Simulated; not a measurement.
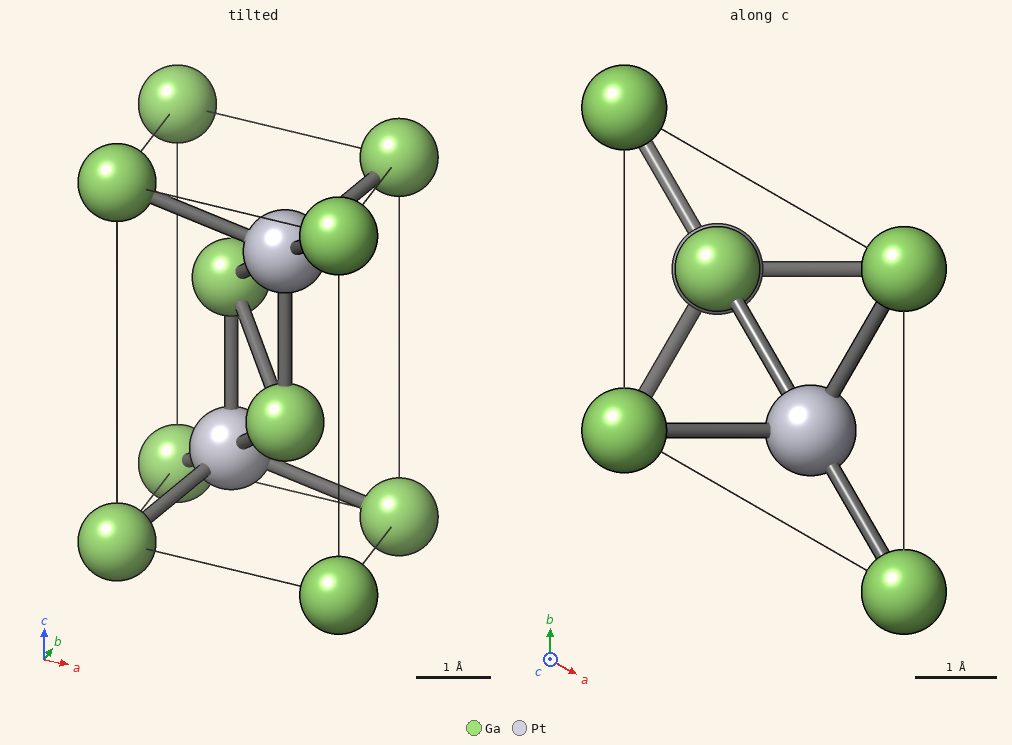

Ball-and-stick drawing of the structure, looking slightly off an axis and along the c axis. The conventional unit cell is outlined; an atom on or near a face, edge or corner is repeated at each equivalent position. Cell: a = 4.022 Å, b = 4.022 Å, c = 5.054 Å, α = 90.00°, β = 90.00°, γ = 120.00°.

State composition, symmetry and coordination.

This is Ga$_{3}$Pt$_{2}$. The space group is P-3m1 (No. 164); the lattice is primitive hexagonal. The cell comprises 1 formula unit: 3 Ga, 2 Pt. The numbers of neighbours within bonding distance are Ga 6 to 8 (mean 7.3) and Pt 8. Some metal-metal contacts may not be counted.

The model was built from a structure as deposited in the Crystallography Open Database. It was relaxed with the program, DFT PBEsol, scalar-relativistic, plane waves, PAW under a constraint or pressure on the cell, so some stress remains.

At this level of theory the run's own cell isn't at rest (compressed, at 30 GPa), so its distances can differ from those at equilibrium, the more so the softer the solid.

The run behind this (5 atoms in its input) took 2.1 min of wall time on one thread of Arm Neoverse V2, with a peak memory of 0.57 GiB. The command was `dft run input.yaml --threads 1 --pin off --max-ram 2560MiB --backend cpu --events-out ev --progress --plain --runs-dir out`. The host was shared, so the time is rough. The program was a development build.
